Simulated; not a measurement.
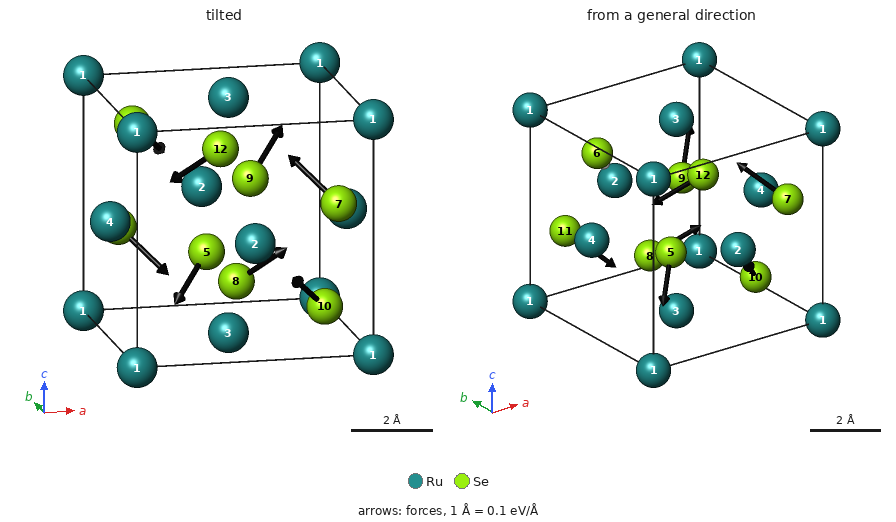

The figure gives a spheres-only picture of the atoms, viewed slightly off an axis and from a general direction. Thin lines show the simulation cell, with boundary atoms drawn in all their periodic places. The arrows are the computed forces on the atoms.

System: RuSe2. Calculation details: DFT, PAW plane waves, PBE; a cutoff energy of 420 eV, Brillouin-zone sampling on a 6×6×6 mesh, Fermi-Dirac smearing of 0.1 eV, no spin polarisation.

> Has this structure been optimised to equilibrium?

No. The atoms still feel forces of up to about 0.14 eV/Å, above a usual threshold of 0.01 to 0.03 eV/Å.

Note that this is a structure as deposited in the Crystallography Open Database, scaled to 103.5 % of the listed volume, and that it hasn't been relaxed. An electronic-structure calculation with the program was run on it.

Cost: the run behind this (12 atoms in its input) took 3 min on one thread (processor not recorded). The program was a development build.
